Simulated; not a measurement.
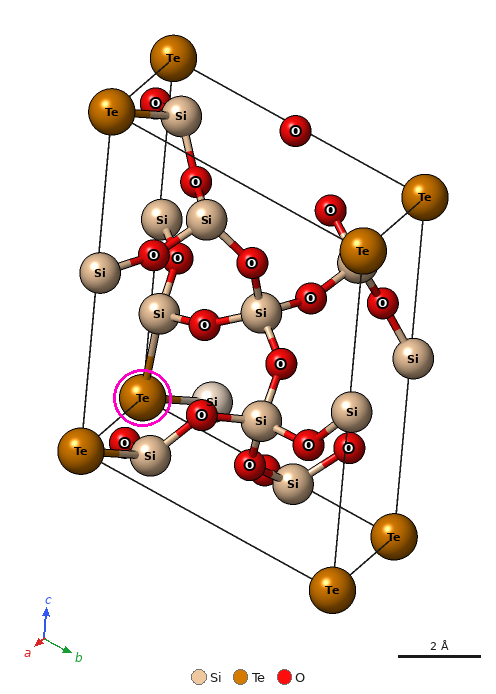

The crystal in a ball-and-stick representation, seen slightly off an axis. One cell (the run's own, in a reduced setting) is framed, with atoms on its boundary repeated. The neighbours of the ringed atom that lie outside the box are added in fainter colours.

The composition is Si8TeO15.

Q: Describe the environment of the O atoms.

A: Two Si in a bent arrangement at about 1.6 to 1.7 Å.

Q: Identify the circled atom and its coordination.

A: It is the only tellurium atom in the cell, bonded to two Si in a bent arrangement at about 2.4 Å.

Q: Does the bonding give isolated units, chains, sheets or a framework?

A: The bonds build a three-dimensional framework.

Its origin is a structure listed in the Materials Project, repeated into a supercell with a point defect put in. The atoms were relaxed in a fixed cell with the program, DFT, PBE, plane-wave PAW, scalar-relativistic.

At this level of theory the cell isn't at rest (compressed, at 5 GPa), so its distances can differ from those at equilibrium, the more so the softer the solid.

Time and hardware: the run behind this (24 atoms in its input) needed 11 min (wall time) on one thread of Arm Neoverse V1. The command was `dft run input.yaml --threads 1 --pin off --max-ram 3072MiB --backend cpu --events-out ev --progress --plain --runs-dir out`. The host was shared, and the program was a development build.
